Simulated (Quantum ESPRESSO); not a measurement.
Ge: band-structure run (part 2 of 2)

Continued. System: Ge (Fd-3m, 2 atoms in the cell). Method: Kohn-Sham DFT of a periodic cell, PBE with D3(BJ) two-body, PseudoDojo 0.4 SR PBE stringent, no spin polarisation (Quantum ESPRESSO 7.5); cutoff 1687.11 eV, 8×8×8 k-mesh, fermi-dirac of 0.025 eV. The structure derives from an entry of the Crystallography Open Database.

Geometry of the input (Å; fractional positions):
```
0.0000  2.8289  2.8289
2.8289  0.0000  2.8289
2.8289  2.8289  0.0000
Ge 0.7500  0.7500  0.7500
Ge 0.5000  0.5000  0.5000
```

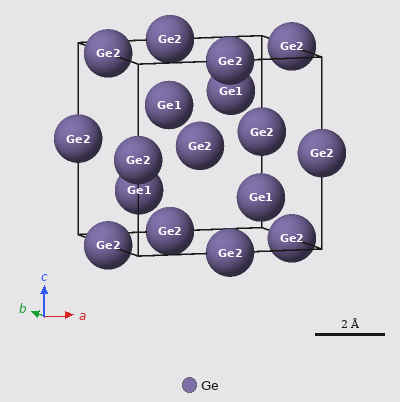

Figure 1. The structure as given in the input (spheres-only view of the cell 4 times as large as that of the calculation, set on its symmetry axes, seen slightly off an axis; atoms are numbered from 1 in the order of the input).

## Log, continued
```
  -153.4864-153.4842-100.6219-100.6219-100.6217-100.6134-100.6131-100.6131
   -14.4933 -14.4933 -14.4825 -14.4391 -14.4391 -14.2510 -14.2510 -14.2412
   -14.2157 -14.2157  -2.2484   7.9790   9.9975   9.9975  11.3741  13.3330
    13.3330  13.8222  17.6913  18.8889  18.8889  20.4525  22.7315

          k = 0.1768 0.1768-0.1768 (  7147 PWs)   bands (ev):

  -153.4862-153.4844-100.6221-100.6221-100.6214-100.6137-100.6129-100.6129
   -14.5034 -14.5034 -14.4764 -14.4219 -14.4219 -14.2652 -14.2652 -14.2484
   -14.2050 -14.2050  -1.6963   5.6171   9.4503   9.4503  11.0064  13.9642
    13.9642  15.9696  18.3618  18.6435  18.6435  21.2381  25.3650

          k = 0.2652 0.2652-0.2652 (  7144 PWs)   bands (ev):

  -153.4860-153.4846-100.6223-100.6223-100.6210-100.6141-100.6127-100.6127
   -14.5083 -14.5083 -14.4701 -14.4115 -14.4115 -14.2727 -14.2727 -14.2558
   -14.1994 -14.1994  -0.8876   3.6641   9.0628   9.0628  10.6458  14.1111
    14.1111  17.5919  18.6473  19.8207  19.8207  23.0389  25.1016

          k =-0.3536-0.3536 0.3536 (  7144 PWs)   bands (ev):

  -153.4859-153.4847-100.6224-100.6224-100.6208-100.6143-100.6127-100.6127
   -14.5095 -14.5095 -14.4674 -14.4087 -14.4087 -14.2744 -14.2744 -14.2589
   -14.1978 -14.1978  -0.3494   2.7369   8.9279   8.9279  10.5168  14.0759
    14.0759  17.4697  20.9006  21.4223  21.5494  21.5494  22.7491

          k = 0.1768 0.0000 0.0000 (  7115 PWs)   bands (ev):

  -153.4864-153.4842-100.6220-100.6220-100.6215-100.6135-100.6130-100.6130
   -14.4930 -14.4907 -14.4907 -14.4418 -14.4266 -14.2732 -14.2348 -14.2296
   -14.2296 -14.2111  -2.1840   7.9470   9.4585   9.4585  12.2379  12.5832
    14.0793  14.0793  17.7023  17.9837  20.0375  21.6569  21.6569

          k = 0.2652 0.0884-0.0884 (  7136 PWs)   bands (ev):

  -153.4862-153.4844-100.6222-100.6222-100.6211-100.6139-100.6129-100.6128
   -14.5064 -14.4989 -14.4822 -14.4277 -14.4066 -14.2939 -14.2513 -14.2329
   -14.2147 -14.2014  -1.7479   6.1570   8.8183   8.8961  12.2461  12.9589
    14.9083  15.1944  17.6381  19.2926  19.8409  21.3850  23.5216

          k = 0.3536 0.1768-0.1768 (  7111 PWs)   bands (ev):

  -153.4860-153.4846-100.6224-100.6224-100.6206-100.6144-100.6127-100.6126
   -14.5172 -14.5065 -14.4674 -14.4124 -14.3944 -14.3027 -14.2670 -14.2489
   -14.2030 -14.1903  -1.0006   4.2038   8.1402   8.5802  11.9587  13.6434
    15.0802  15.9514  19.1592  19.6945  20.6587  22.7033  24.8876

          k =-0.2652-0.4419 0.4419 (  7129 PWs)   bands (ev):

  -153.4858-153.4848-100.6226-100.6225-100.6203-100.6148-100.6126-100.6125
   -14.5216 -14.5117 -14.4548 -14.4008 -14.3968 -14.2948 -14.2804 -14.2646
   -14.1951 -14.1855  -0.2528   2.8670   7.6827   8.5771  11.7336  13.8770
    14.8036  17.5249  19.2597  21.1999  21.5385  22.0467  23.0814

          k =-0.1768-0.3536 0.3536 (  7120 PWs)   bands (ev):

  -153.4859-153.4847-100.6226-100.6224-100.6204-100.6147-100.6127-100.6124
   -14.5191 -14.5143 -14.4530 -14.4078 -14.3950 -14.2895 -14.2750 -14.2725
   -14.1915 -14.1893  -0.4582   3.1964   7.5402   8.8767  11.7497  14.1121
    14.5072  17.7138  19.2289  19.3371  21.1670  22.8394  24.6811

          k =-0.0884-0.2652 0.2652 (  7154 PWs)   bands (ev):

  -153.4861-153.4845-100.6225-100.6222-100.6209-100.6142-100.6129-100.6126
   -14.5126 -14.5101 -14.4643 -14.4193 -14.4016 -14.2869 -14.2713 -14.2506
   -14.2018 -14.1935  -1.2804   4.8244   7.7826   9.4059  11.9727  14.1052
    14.2983  16.0421  17.9213  19.2458  20.7188  22.2280  24.9298

          k = 0.0000-0.1768 0.1768 (  7121 PWs)   bands (ev):

  -153.4863-153.4843-100.6222-100.6220-100.6214-100.6137-100.6131-100.6129
   -14.5047 -14.4973 -14.4788 -14.4318 -14.4201 -14.2716 -14.2613 -14.2304
   -14.2205 -14.2017  -1.9355   6.7037   8.5928   9.9502  12.0563  13.4545
    13.6157  15.1252  17.8779  18.8239  18.9502  21.6563  22.3262

          k = 0.3536 0.0000 0.0000 (  7131 PWs)   bands (ev):

  -153.4861-153.4845-100.6224-100.6224-100.6206-100.6145-100.6126-100.6126
   -14.5033 -14.5033 -14.4920 -14.4165 -14.3809 -14.3260 -14.2581 -14.2133
   -14.2098 -14.2098  -1.4282   5.6197   8.2965   8.2965  11.3500  13.0801
    16.1677  16.1677  17.4258  20.4907  20.8352  23.2569  23.2569

          k = 0.4419 0.0884-0.0884 (  7125 PWs)   bands (ev):

  -153.4859-153.4847-100.6226-100.6226-100.6199-100.6151-100.6125-100.6124
   -14.5180 -14.5100 -14.4728 -14.3989 -14.3608 -14.3465 -14.2759 -14.2365
   -14.1986 -14.1898  -0.7692   4.2610   7.4800   7.9462  11.6072  13.0353
    16.1009  16.7924  19.6066  21.3432  21.5590  23.3969  24.9661

          k =-0.1768-0.5303 0.5303 (  7115 PWs)   bands (ev):

  -153.4857-153.4849-100.6229-100.6227-100.6194-100.6157-100.6124-100.6122
   -14.5306 -14.5156 -14.4480 -14.3817 -14.3616 -14.3427 -14.2954 -14.2633
   -14.1898 -14.1755   0.0613   2.9508   6.6112   7.9315  11.7490  14.5569
    15.7760  16.5450  20.3345  21.6894  22.1039  22.6633  23.7423

          k =-0.0884-0.4419 0.4419 (  7110 PWs)   bands (ev):

  -153.4857-153.4849-100.6229-100.6226-100.6194-100.6157-100.6125-100.6121
   -14.5339 -14.5190 -14.4352 -14.3793 -14.3703 -14.3208 -14.3107 -14.2768
   -14.1854 -14.1725   0.2236   2.7391   6.1882   8.2520  11.9551  15.3698
    15.9988  17.1226  18.0492  19.3321  22.1709  24.4116  26.3119

          k = 0.0000-0.3536 0.3536 (  7133 PWs)   bands (ev):

  -153.4859-153.4847-100.6228-100.6224-100.6201-100.6150-100.6127-100.6123
   -14.5258 -14.5185 -14.4412 -14.4062 -14.3787 -14.3067 -14.2861 -14.2745
   -14.1865 -14.1829  -0.5534   3.8076   6.4716   8.8281  12.2985  15.1244
    15.4520  15.6441  17.9870  19.7973  22.2623  22.9470  24.1803

          k = 0.5303-0.0000 0.0000 (  7107 PWs)   bands (ev):

  -153.4858-153.4849-100.6228-100.6228-100.6192-100.6159-100.6123-100.6123
   -14.5145 -14.5145 -14.4721 -14.3828 -14.3792 -14.3286 -14.2935 -14.2371
   -14.1912 -14.1912  -0.1993   3.4239   7.5252   7.5252  10.9127  11.9054
    18.3809  18.3809  19.5990  22.1694  22.7463  24.9169  24.9169

          k =-0.0884-0.6187 0.6187 (  7117 PWs)   bands (ev):

  -153.4855-153.4851-100.6229-100.6229-100.6184-100.6167-100.6122-100.6121
   -14.5257 -14.5181 -14.4461 -14.3986 -14.3586 -14.3147 -14.3117 -14.2645
   -14.1854 -14.1786   0.6305   2.3767   6.7721   7.4373  11.2341  12.2822
    18.2335  18.6431  20.9175  22.1943  22.2852  24.0003  24.8358

          k = 0.0000-0.5303 0.5303 (  7094 PWs)   bands (ev):

  -153.4855-153.4851-100.6230-100.6228-100.6184-100.6167-100.6123-100.6120
   -14.5360 -14.5200 -14.4317 -14.3728 -14.3476 -14.3336 -14.3289 -14.2790
   -14.1832 -14.1689   0.9768   2.0389   6.0012   7.7000  11.4931  14.4193
    17.5495  17.7117  18.5131  20.1264  23.9244  25.0920  26.3233

          k =-0.7071 0.0000 0.0000 (  7102 PWs)   bands (ev):

  -153.4853-153.4853-100.6229-100.6229-100.6175-100.6175-100.6121-100.6121
   -14.5189 -14.5189 -14.4341 -14.4341 -14.3359 -14.3359 -14.2779 -14.2779
   -14.1837 -14.1837   1.4477   1.4477   7.2598   7.2598  11.0857  11.0857
    19.8453  19.8453  21.9433  21.9433  23.1229  23.1229  24.0456

          k = 0.3536 0.1768 0.0000 (  7143 PWs)   bands (ev):

  -153.4861-153.4845-100.6225-100.6223-100.6206-100.6145-100.6127-100.6125
   -14.5139 -14.5112 -14.4685 -14.4145 -14.3854 -14.3156 -14.2643 -14.2442
   -14.2005 -14.1930  -1.2025   4.9671   7.4801   8.7173  12.6997  13.1408
    14.9887  15.8751  18.3656  20.4755  20.7143  22.6988  24.1108

          k =-0.2652-0.4419 0.6187 (  7129 PWs)   bands (ev):

  -153.4858-153.4848-100.6228-100.6225-100.6199-100.6152-100.6125-100.6123
   -14.5256 -14.5177 -14.4468 -14.3994 -14.3728 -14.3243 -14.2808 -14.2684
   -14.1888 -14.1816  -0.3947   3.5134   6.7931   8.2375  12.7929  13.7552
    15.2443  16.4834  19.6383  19.9985  21.8563  23.1508  24.7170

          k =-0.1768-0.3536 0.5303 (  7144 PWs)   bands (ev):

  -153.4857-153.4849-100.6229-100.6226-100.6196-100.6155-100.6125-100.6122
   -14.5308 -14.5191 -14.4370 -14.3883 -14.3744 -14.3191 -14.2974 -14.2763
   -14.1863 -14.1755   0.1636   2.6883   6.6117   8.0222  12.7270  13.7425
    16.1234  17.2833  18.1313  21.2904  21.7979  22.3071  25.7277

          k =-0.1768-0.5303 0.7071 (  7131 PWs)   bands (ev):

  -153.4857-153.4849-100.6229-100.6227-100.6192-100.6159-100.6123-100.6122
   -14.5228 -14.5222 -14.4499 -14.3804 -14.3676 -14.3395 -14.2953 -14.2598
   -14.1834 -14.1831  -0.0284   3.2135   6.8319   7.4418  12.2210  12.8792
    15.9304  18.2585  20.4986  20.8133  23.0575  23.9060  24.5979

          k =-0.0884-0.4419 0.6187 (  7112 PWs)   bands (ev):

  -153.4855-153.4851-100.6230-100.6228-100.6186-100.6165-100.6123-100.6121
   -14.5342 -14.5247 -14.4241 -14.3695 -14.3614 -14.3361 -14.3170 -14.2844
   -14.1797 -14.1709   0.7483   2.3042   6.1977   7.2498  12.6316  14.5579
    15.4360  17.4201  19.2342  21.9821  22.4985  23.7950  26.0672

          k = 0.0000-0.3536 0.5303 (  7120 PWs)   bands (ev):

  -153.4856-153.4850-100.6230-100.6227-100.6190-100.6161-100.6124-100.6121
   -14.5345 -14.5242 -14.4247 -14.3760 -14.3495 -14.3457 -14.3126 -14.2840
   -14.1804 -14.1712   0.4220   2.6653   6.0472   7.6102  13.0035  14.8582
    15.3184  17.1087  18.5597  20.0065  23.6972  23.9892  25.2951

          k =-0.7071 0.1768-0.0000 (  7110 PWs)   bands (ev):

  -153.4853-153.4853-100.6229-100.6229-100.6175-100.6175-100.6121-100.6121
   -14.5266 -14.5266 -14.4150 -14.4150 -14.3376 -14.3376 -14.2942 -14.2942
   -14.1772 -14.1772   1.4952   1.4952   6.7947   6.7947  12.2751  12.2751
    17.9388  17.9388  21.3886  21.3886  23.2188  23.2188  26.5504

          k =-0.7071 0.3536 0.0000 (  7104 PWs)   bands (ev):

  -153.4853-153.4853-100.6229-100.6229-100.6175-100.6175-100.6121-100.6121
   -14.5328 -14.5328 -14.3915 -14.3915 -14.3435 -14.3435 -14.3111 -14.3111
   -14.1717 -14.1717   1.5453   1.5453   6.4311   6.4311  14.6584  14.6584
    15.0495  15.0495  21.3526  21.3526  23.3027  23.3027  26.8761

     the Fermi energy is    10.3703 ev

!    total energy              =   -1118.62109998 Ry
     estimated scf accuracy    <          2.8E-11 Ry
     smearing contrib. (-TS)   =      -0.00001569 Ry
     internal energy E=F+TS    =   -1118.62108429 Ry

     The total energy is F=E-TS. E is the sum of the following terms:
     one-electron contribution =   -1013.41083829 Ry
     hartree contribution      =     492.74291945 Ry
     xc contribution           =    -110.20353707 Ry
     ewald contribution        =    -487.70595392 Ry
     DFT-D3 Dispersion         =      -0.04367445 Ry

     convergence has been achieved in   8 iterations

     Forces acting on atoms (cartesian axes, Ry/au):

     atom    1 type  1   force =     0.00000000   -0.00000000   -0.00000000
     atom    2 type  1   force =     0.00000000    0.00000000   -0.00000000

     Total force =     0.000000     Total SCF correction =     0.000000

     Computing stress (Cartesian axis) and pressure

          total   stress  (Ry/bohr**3)                   (kbar)     P=       14.83
   0.00010080  -0.00000000  -0.00000000           14.83       -0.00       -0.00
  -0.00000000   0.00010080   0.00000000           -0.00       14.83        0.00
  -0.00000000   0.00000000   0.00010080           -0.00        0.00       14.83

=------------------------------------------------------------------------------=
   JOB DONE.
=------------------------------------------------------------------------------=
```

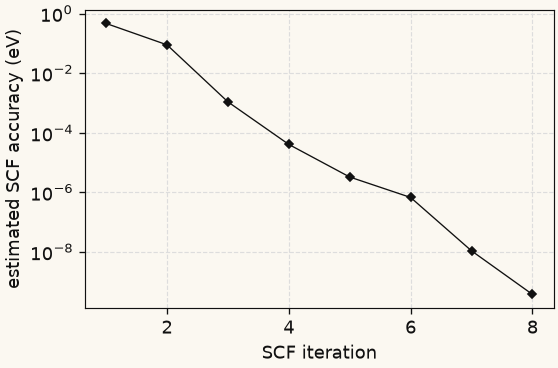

Figure 2. Convergence of the self-consistent field: estimated SCF accuracy against the iteration. The field takes 8 iterations in all.

Time and hardware: a run of the Quantum ESPRESSO calculation behind this (2 atoms in its input) took 3.7 min of wall time on one thread of Arm Neoverse V1. The host was shared, so the time is rough.
